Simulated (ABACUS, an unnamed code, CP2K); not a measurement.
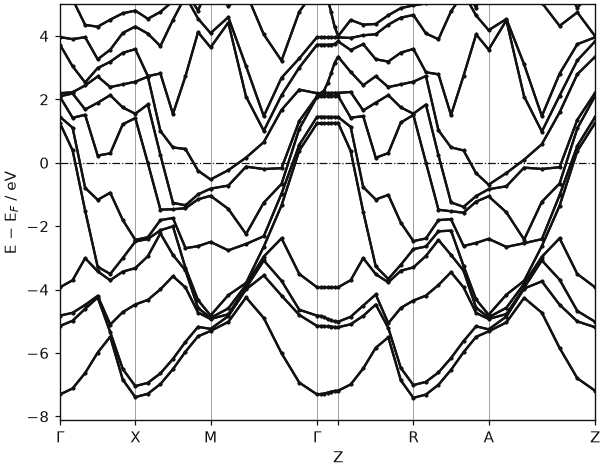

Band structure. Energies are counted from the Fermi level. The path runs straight from each named point to the next. The path has few k points, so lines between them are rough.

Question: Which of these calculations gave it?
A. fcc Ir, space group Fm-3m (No. 225), 1 atom in the primitive cell (cubic a = 3.831 Å); PBE
B. WS₂, space group P4/mmm (No. 123), 3 atoms in the cell (a = 2.592 Å, c = 9.234 Å (tetragonal axes)); PBE+SOC
C. MoSi₂, space group I4/mmm, 3 atoms in the primitive cell (a = 3.200 Å, c = 7.861 Å (tetragonal axes)); PBEsol+U
D. cubic perovskite-type CsPbCl₃, space group Pm-3m (No. 221), 5 atoms in the cell (cubic a = 5.605 Å); r2SCAN

Answer: B. A metal: bands cross the Fermi level along this path. At Z the nearest levels lie 3.93 eV below and 1.25 eV above the Fermi level. A primitive tetragonal lattice: the path Γ–X–M–Γ–Z–R–A–Z runs through the special points of its Brillouin zone.

Method: PBE, all-electron LAPW, relativistic spinors, spin-orbit coupling, no magnetisation, 8×8×2 k mesh, Fermi-Dirac smearing of 0.05 eV (unnamed code).

The k mesh is thin for a metal, so its Fermi level is uncertain. The usual form of WS2 is the layered 2H or 3R polytype. Bands are joined in order of energy, so crossings between the computed points show as kinks or gaps.

Cost: PBE band structure with spin-orbit coupling in the unnamed code (3 atoms), 1.8 min on 2 threads. The hosts were shared with other jobs. The unnamed code was a development build.
